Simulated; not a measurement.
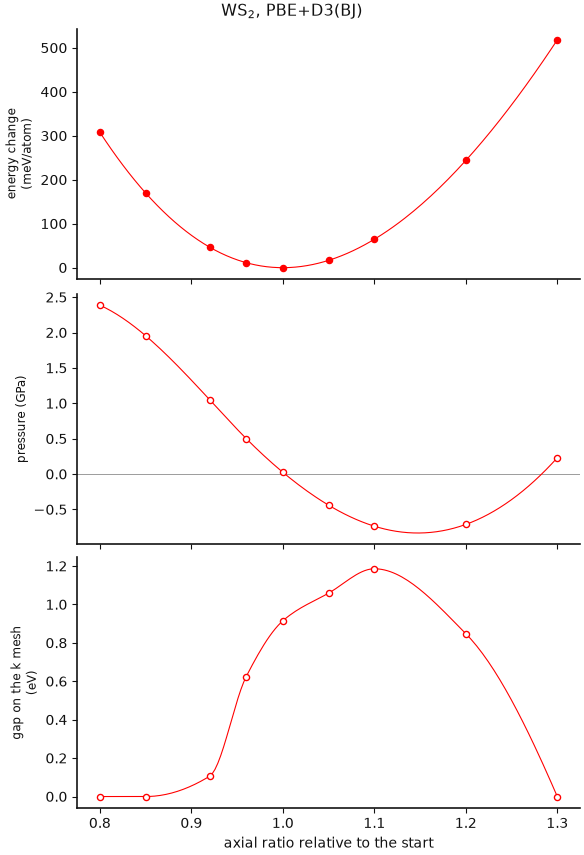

The plot gives the computed energy change, pressure and gap on the k mesh against relative axial ratio for WS₂, space group R3m (No. 160).

The given structure:
```
CELL_PARAMETERS angstrom
1.57860 0.91141 6.03931
-1.57860 0.91141 6.03931
0.00000 -1.82281 6.03931
ATOMIC_POSITIONS crystal
W 0.99934 0.99934 0.99934
S 0.75278 0.75278 0.75278
S 0.57918 0.57918 0.57918
```

How it was computed, with an electronic-structure code: deformation of a crystal at fixed volume, lengths along the axis scaled against those across it, fractional coordinates fixed, by plane-wave density functional theory with PAW datasets, free energies less that of the undisturbed cell, pressure positive in compression; scalar-relativistic. Level: PBE with D3(BJ), no spin polarisation.

- wave cutoff: 420 eV
- k mesh: 12×12×12
- occupations: Gaussian
- smearing width: 0.05 eV
- k shift: (0, 0, 0) (mesh steps)
- start: relaxed
- path: axial
- axis direction: (0, 0, 1) (Cartesian unit vector)

> Where is the energy change lowest, and are there other minima?

The lowest computed point is at relative axial ratio 1.00 (0 meV/atom), in a single well.

> Read off the course of the pressure.

It goes from 2.387 GPa at relative axial ratio 0.80 to 0.231 GPa at 1.30, not monotonically, with a low of −0.736 GPa at 1.10, and changes sign near 1.00 and 1.28.

Limits of the calculation: gap closes along the scan on a mesh chosen for the insulator; the atomic fractions, and in a volume scan the shape, are frozen while scaling, which makes layered, chain and framework solids too stiff.

The computed values:

```json
{"axial ratio relative to the start": "0.80", "energy change (meV/atom)": "308", "pressure (GPa)": "2.387", "gap on the k mesh (eV)": "0.000"}
{"axial ratio relative to the start": "0.85", "energy change (meV/atom)": "170", "pressure (GPa)": "1.956", "gap on the k mesh (eV)": "0.000"}
{"axial ratio relative to the start": "0.92", "energy change (meV/atom)": "47", "pressure (GPa)": "1.051", "gap on the k mesh (eV)": "0.106"}
{"axial ratio relative to the start": "0.96", "energy change (meV/atom)": "11", "pressure (GPa)": "0.502", "gap on the k mesh (eV)": "0.625"}
{"axial ratio relative to the start": "1.00", "energy change (meV/atom)": "0", "pressure (GPa)": "0.026", "gap on the k mesh (eV)": "0.915"}
{"axial ratio relative to the start": "1.05", "energy change (meV/atom)": "17", "pressure (GPa)": "-0.439", "gap on the k mesh (eV)": "1.059"}
{"axial ratio relative to the start": "1.10", "energy change (meV/atom)": "65", "pressure (GPa)": "-0.736", "gap on the k mesh (eV)": "1.186"}
{"axial ratio relative to the start": "1.20", "energy change (meV/atom)": "244", "pressure (GPa)": "-0.711", "gap on the k mesh (eV)": "0.848"}
{"axial ratio relative to the start": "1.30", "energy change (meV/atom)": "518", "pressure (GPa)": "0.231", "gap on the k mesh (eV)": "0.000"}
```

Cost: 9 of the runs behind this (PBE+D3(BJ) single point; inputs of 3 atoms) needed 12 to 18 s of wall time each (median 14 s), on one thread of Arm Neoverse V2. Launch command: `dft run input.yaml --threads 1 --pin off --max-ram 2560MiB --backend cpu --events-out ev --progress --plain --runs-dir out`. The hosts were shared, so the times are rough. The program was a development build.
